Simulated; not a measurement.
**Two runs on Al**

System: Al (Fm-3m, 1 atom in the cell).
Method of run A: Kohn-Sham DFT of a periodic cell, PBEsol, built-in PAW, no spin polarisation.

The structure derives from an entry of the Crystallography Open Database. Text and figures count atoms from 1; the logs count them from 0 in places.

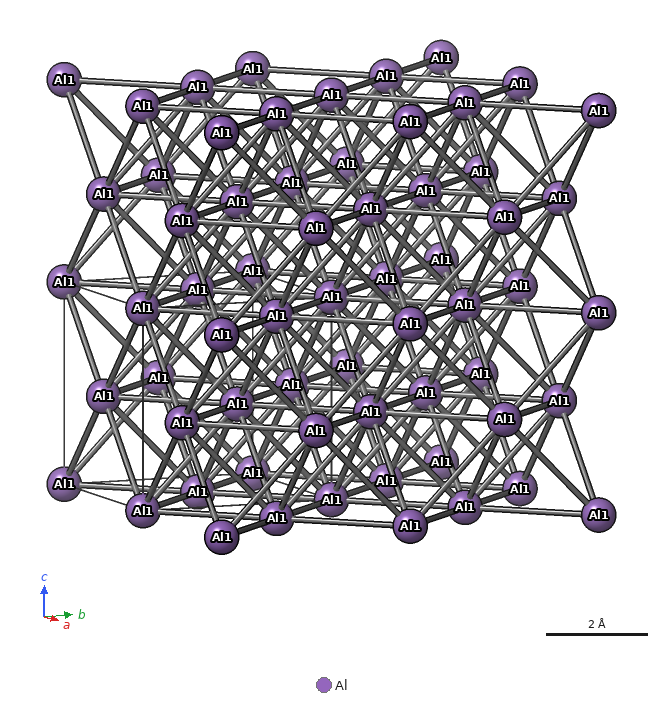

Figure 1. The structure as given in the input (ball-and-stick view of the cell 4 times as large as that of the calculation, set on its symmetry axes, repeated 2 × 2 × 2, seen slightly off an axis; atoms are numbered from 1 in the order of the input). An atom can appear more than once, as a periodic image. Near neighbours in the periodic cell (some may lie outside the picture): Al has 12 Al at 2.86 Å.

Input file, run A:
```yaml
crystal:
  lattice:
    - [0.0, 2.024805, 2.024805]
    - [2.024805, 0.0, 2.024805]
    - [2.024805, 2.024805, 0.0]
  atoms:
    - { symbol: Al, position: [0.0, 0.0, 0.0] }
hamiltonian:
  xc: pbesol
  pseudopotentials: { kind: paw }
kpoints:
  mp_grid: { grid: [11, 11, 11] }
scf:
  occupations: { method: fermi_dirac, width: 0.05 }
output:
  forces: true
  stress: true
  eigenvalues: true
relax:
  f_tol: 0.01
  max_steps: 40
  cell: { stress_tol: 0.05 }
```

Command:
```bash
dft run input.yaml --threads 2 --pin off --max-ram 5632MiB --backend cpu --events-out ev --progress --plain --runs-dir out
```

Hardware: 2 threads of Intel Xeon (Sapphire Rapids), 16 GiB of memory available, shared host.

Output, shortened to warnings, some set-up lines, iterations and results (run A):
```
Basis set: ecut = 420 eV, 331 PW (Γ), exchange–correlation on 40×40×40 points (8 copies of the dense FFT grid, shifted against one another)
Symmetry: 48 space group operations
k-points: 56 of 1331
Initial density: superposition of atomic densities (neutral atoms: chi_scale 0, normalization atom), corrected by the library's trained network
[...]
SCF iter   1: F=—  HF=-524.555516 eV  |F-HF|=—  |Δ(HF+E_count)|=         —  Δρ=7.34e-4  dr2=4.44e-5  ethr=1.77e-3  ⟨swp⟩=4.8  Hψ=2935  notcnv=0
SCF iter   2: F=—  HF=-524.555536 eV  |F-HF|=—  |Δ(HF+E_count)|=   2.03e-5  Δρ=3.74e-4  dr2=1.17e-5  ethr=1.48e-6  ⟨swp⟩=1.8  Hψ=837  notcnv=0
SCF iter   3: F=-524.555540 eV  HF=-524.555540 eV  |F-HF|=2.81e-8  |Δ(HF+E_count)|=   3.76e-6  Δρ=2.09e-5  dr2=8.05e-8  ethr=3.90e-7  ⟨swp⟩=1.0  Hψ=313  notcnv=0
SCF iter   4: F=-524.555540 eV  HF=-524.555540 eV  |F-HF|=3.81e-9  |Δ(HF+E_count)|=   2.18e-8  Δρ=8.15e-6  dr2=1.19e-8  ethr=2.68e-9  ⟨swp⟩=1.1  Hψ=322  notcnv=0
SCF iter   5: F=-524.555540 eV  HF=-524.555540 eV  |F-HF|=3.30e-12  |Δ(HF+E_count)|=   3.62e-9  Δρ=3.80e-7  dr2=1.83e-11  ethr=3.96e-10  ⟨swp⟩=1.0  Hψ=313  notcnv=0
[... 13 lines ...]
SCF iter   1: F=—  HF=-524.557977 eV  |F-HF|=—  |Δ(HF+E_count)|=         —  Δρ=1.75e-5  dr2=4.68e-9  ethr=4.01e-9  ⟨swp⟩=3.2  Hψ=3979  notcnv=0
SCF iter   2: F=—  HF=-524.557992 eV  |F-HF|=—  |Δ(HF+E_count)|=   1.49e-5  Δρ=8.78e-6  dr2=1.15e-9  ethr=1.56e-10  ⟨swp⟩=2.0  Hψ=418  notcnv=0
SCF iter   3: F=-524.557992 eV  HF=-524.557992 eV  |F-HF|=1.93e-12  |Δ(HF+E_count)|=   3.35e-9  Δρ=2.42e-7  dr2=6.51e-12  ethr=1.00e-12  ⟨swp⟩=3.4  Hψ=1290  notcnv=0
SCF 4 converged in 3 iterations: F = -524.557992 eV  dr2 = 6.51e-12
relax step   4: F+E_penalty+E_count = -524.55799168 eV  Δ(F+E_penalty+E_count) = +1.372e-4 eV  max|allowed force component| = 0.000e0 eV/Å  Δτ_max = 0.0000 Å  P = -0.030 GPa  …
basis re-selected at this cell: Δ(F+E_penalty+E_count) = +1.372e-4 eV, ΔP = -0.015 GPa vs the last step (what re-selecting the basis moved, of the pressure what is left beyond the Pulay correction that the steps carried, after the strain that the cell walked since its last selection, with what the …
SCF converged after 3 iterations
Free energy (F): -524.557992 eV
Harris-Foulkes:  -524.557992 eV  (|F-HF|=1.93e-12)
Internal energy: -524.554046 eV  (E = F + TS)
E sigma→0 (E₀):  -524.556019 eV
Entropy (-TS):   -0.003946 eV (-3.946 meV/atom)
Fermi energy:    8.072952 eV
--- Per-component energies (eV) ---
  E_band       = 10.796288
  E_kinetic    = 23.078854
  E_local      = 10.032093  (includes V_loc(G=0)·N_el)
  E_nonlocal   = 10.412857
  E_hartree    = 0.105271
  E_xc         = -39.514817
  E_vxc        = -29.300257  (∫ρ·V_xc dr)
  E_paw        = -454.735503  (= ΣΔE_a)
  E_vpaw       = -3.637796  (= ΣTr[D̂ρ^β])
  E_aug_tail   = -0.000003  (compensation charges beyond the density's cutoff)
  E_ewald      = -73.951936
  E_core_change = 0.019139  (= ΣΔE_core)
  E_smearing   = -0.003946  (= −TS)
  E_closure    = 0.000000  (closes the sum)
  Σ components = -524.557992   (vs F -524.557992, Δ=0.00e0)
--- Forces (eV/Å), atoms counted from 1 ---
  atom   1  Al    -0.00000000    -0.00000000    -0.00000000
  max |Σ_I F_I| component: 1.34e-32 eV/Å
--- Stress (GPa, compression-positive) ---
       -0.030215       0.000000       0.000000
        0.000000      -0.030215       0.000000
        0.000000       0.000000      -0.030215
  P = ⅓ Tr σ = -0.0302 GPa (-0.302 kbar)
--- Relaxed structure (3 steps of the walk, 3 accepted, 1 SCFs on fresh bases) ---
  F+E_penalty+E_count = -524.55799168 eV   max|allowed force component| = 0.000e0 eV/Å   (the final SCF, on the basis selected at the relaxed cell)
  cell:  # Å, volume = 16.2093 Å³
    - [3.311991821382132e-34, 2.008681331974161, 2.008681331974161]
    - [2.008681331974161, -3.694144723849303e-34, 2.008681331974161]
    - [2.008681331974161, 2.008681331974161, 2.3056558448852547e-33]
  atoms:
    - { symbol: Al, position: [0.0, 0.0, 0.0] }
```

Run B used a changed input.

The two runs side by side:

| quantity | run A | run B |
| --- | --- | --- |
| outcome | converged | converged |
| free energy per atom (eV) | −524.5580 | −524.7638 |
| energy per atom, smearing taken to zero (eV) | −524.5560 | −524.7619 |
| gap on the mesh (eV) | 0.00 | 0.00 |
| pressure (GPa) | −0.03 | −0.03 |
| volume per atom (Å³) | 16.21 | 15.84 |
| largest force (eV/Å) | 0.000 | 0.000 |
| SCF iterations | 15 | 19 |
| irreducible k-points | 56 | 56 |
| wall time (shared host) | 1 s | 1.5 s |

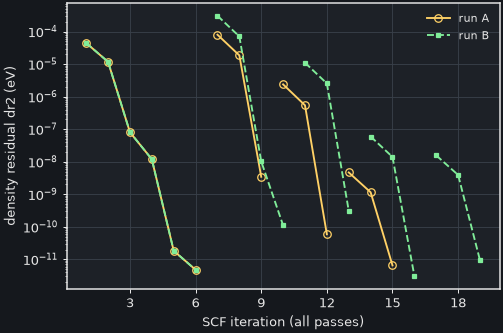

Figure 2. Convergence of the two runs: density residual dr2 against the SCF iteration. A break in a curve parts two SCF passes. Run A takes 15 iterations in all, and run B takes 19.

What was changed in the input?

The change (lines with − go, lines with + come):
```diff
+  dispersion: d4
```

The total energies belong to different models, so their difference says nothing on which is more stable or more accurate. The volume per atom goes from 16.21 to 15.84 Å³. The SCF takes 19 iterations over all geometry steps against 15.

Output, shortened to warnings, some set-up lines, iterations and results (run B):
```
Basis set: ecut = 420 eV, 331 PW (Γ), exchange–correlation on 40×40×40 points (8 copies of the dense FFT grid, shifted against one another)
Symmetry: 48 space group operations
k-points: 56 of 1331
Initial density: superposition of atomic densities (neutral atoms: chi_scale 0, normalization atom), corrected by the library's trained network
[...]
SCF iter   1: F=—  HF=-524.754524 eV  |F-HF|=—  |Δ(HF+E_count)|=         —  Δρ=7.34e-4  dr2=4.44e-5  ethr=1.77e-3  ⟨swp⟩=4.8  Hψ=2935  notcnv=0
SCF iter   2: F=—  HF=-524.754544 eV  |F-HF|=—  |Δ(HF+E_count)|=   2.03e-5  Δρ=3.74e-4  dr2=1.17e-5  ethr=1.48e-6  ⟨swp⟩=1.8  Hψ=837  notcnv=0
SCF iter   3: F=-524.754548 eV  HF=-524.754548 eV  |F-HF|=2.81e-8  |Δ(HF+E_count)|=   3.76e-6  Δρ=2.09e-5  dr2=8.05e-8  ethr=3.90e-7  ⟨swp⟩=1.0  Hψ=313  notcnv=0
SCF iter   4: F=-524.754548 eV  HF=-524.754548 eV  |F-HF|=3.81e-9  |Δ(HF+E_count)|=   2.18e-8  Δρ=8.15e-6  dr2=1.19e-8  ethr=2.68e-9  ⟨swp⟩=1.1  Hψ=322  notcnv=0
SCF iter   5: F=-524.754548 eV  HF=-524.754548 eV  |F-HF|=3.30e-12  |Δ(HF+E_count)|=   3.62e-9  Δρ=3.80e-7  dr2=1.83e-11  ethr=3.96e-10  ⟨swp⟩=1.0  Hψ=313  notcnv=0
[... 19 lines ...]
SCF iter   1: F=—  HF=-524.763836 eV  |F-HF|=—  |Δ(HF+E_count)|=         —  Δρ=3.28e-5  dr2=1.56e-8  ethr=2.41e-9  ⟨swp⟩=3.3  Hψ=4044  notcnv=0
SCF iter   2: F=—  HF=-524.763850 eV  |F-HF|=—  |Δ(HF+E_count)|=   1.41e-5  Δρ=1.65e-5  dr2=3.91e-9  ethr=5.20e-10  ⟨swp⟩=2.0  Hψ=418  notcnv=0
SCF iter   3: F=-524.763850 eV  HF=-524.763850 eV  |F-HF|=1.59e-12  |Δ(HF+E_count)|=   1.21e-8  Δρ=3.14e-7  dr2=9.29e-12  ethr=1.00e-12  ⟨swp⟩=3.7  Hψ=1340  notcnv=0
SCF 5 converged in 3 iterations: F = -524.763850 eV  dr2 = 9.29e-12
relax step   5: F+E_penalty+E_count = -524.76384976 eV  Δ(F+E_penalty+E_count) = +2.466e-4 eV  max|allowed force component| = 0.000e0 eV/Å  Δτ_max = 0.0000 Å  P = -0.031 GPa  …
basis re-selected at this cell: Δ(F+E_penalty+E_count) = +2.466e-4 eV, ΔP = -0.030 GPa vs the last step (what re-selecting the basis moved, of the pressure what is left beyond the Pulay correction that the steps carried, after the strain that the cell walked since its last selection, with what the …
SCF converged after 3 iterations
Free energy (F): -524.763850 eV
Harris-Foulkes:  -524.763850 eV  (|F-HF|=1.59e-12)
Internal energy: -524.759957 eV  (E = F + TS)
E sigma→0 (E₀):  -524.761903 eV
Entropy (-TS):   -0.003893 eV (-3.893 meV/atom)
Fermi energy:    8.308727 eV
--- Per-component energies (eV) ---
  E_band       = 11.327629
  E_kinetic    = 23.435017
  E_local      = 10.380348  (includes V_loc(G=0)·N_el)
  E_nonlocal   = 10.466831
  E_hartree    = 0.110163
  E_xc         = -39.670855
  E_vxc        = -29.499344  (∫ρ·V_xc dr)
  E_paw        = -454.778214  (= ΣΔE_a)
  E_vpaw       = -3.675546  (= ΣTr[D̂ρ^β])
  E_aug_tail   = -0.000002  (compensation charges beyond the density's cutoff)
  E_ewald      = -74.514368
  E_disp       = -0.208015  (pairwise vdW)
  E_core_change = 0.019139  (= ΣΔE_core)
  E_smearing   = -0.003893  (= −TS)
  E_closure    = 0.000000  (closes the sum)
  Σ components = -524.763850   (vs F -524.763850, Δ=0.00e0)
--- Forces (eV/Å), atoms counted from 1 ---
  atom   1  Al    -0.00000000    -0.00000000    -0.00000000
  max |Σ_I F_I| component: 8.73e-33 eV/Å
--- Stress (GPa, compression-positive) ---
       -0.030825       0.000000       0.000000
        0.000000      -0.030825       0.000000
        0.000000      -0.000000      -0.030825
  P = ⅓ Tr σ = -0.0308 GPa (-0.308 kbar)
--- Relaxed structure (4 steps of the walk, 4 accepted, 1 SCFs on fresh bases) ---
  F+E_penalty+E_count = -524.76384976 eV   max|allowed force component| = 0.000e0 eV/Å   (the final SCF, on the basis selected at the relaxed cell)
  cell:  # Å, volume = 15.8450 Å³
    - [-9.68137042379644e-34, 1.9935198889440096, 1.9935198889440096]
    - [1.9935198889440096, -8.669930413429082e-34, 1.9935198889440096]
    - [1.9935198889440096, 1.9935198889440096, -2.810416136893974e-34]
  atoms:
    - { symbol: Al, position: [0.0, 0.0, 0.0] }
```
